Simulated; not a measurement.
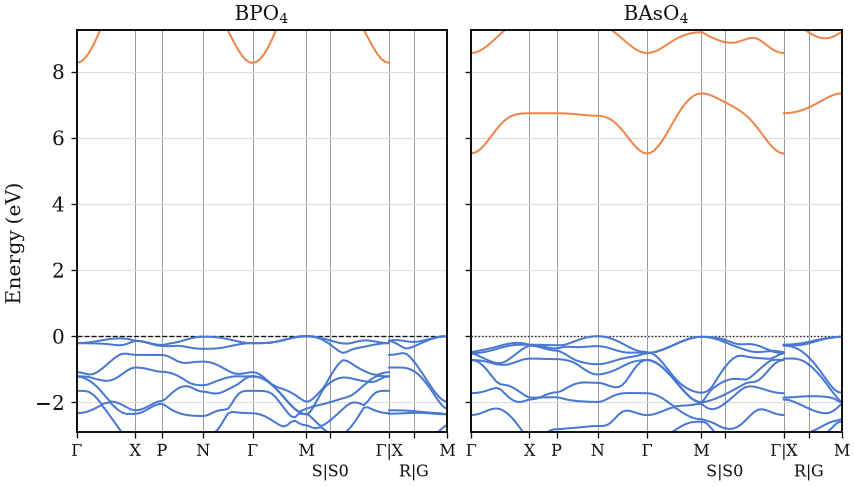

Band structures of two compounds with space group I-4 and 6 atoms in the cell that differ in one element, each in its own cell. Zero is the valence-band top, or the Fermi level for a metal. Computed with an electronic-structure code: DFT r2SCAN, scalar-relativistic, plane waves, PAW, no spin polarisation.

What does putting As in place of P do to the gap?

Gaps along the path: BPO$_{4}$ 8.26 eV (indirect), at 10.5 Å³ per atom; BAsO$_{4}$ 5.52 eV (indirect), at 11.4 Å³ per atom. Going from P to the heavier As narrows the gap by 2.74 eV.

Cost: of two timed runs behind this (r2SCAN single point), the shorter took 99 s of wall time and the longer 3.6 min, on 1 to 2 threads of Arm Neoverse V2 or Intel Xeon Platinum 8259CL (Skylake/Cascade Lake). Shared hosts; development build.
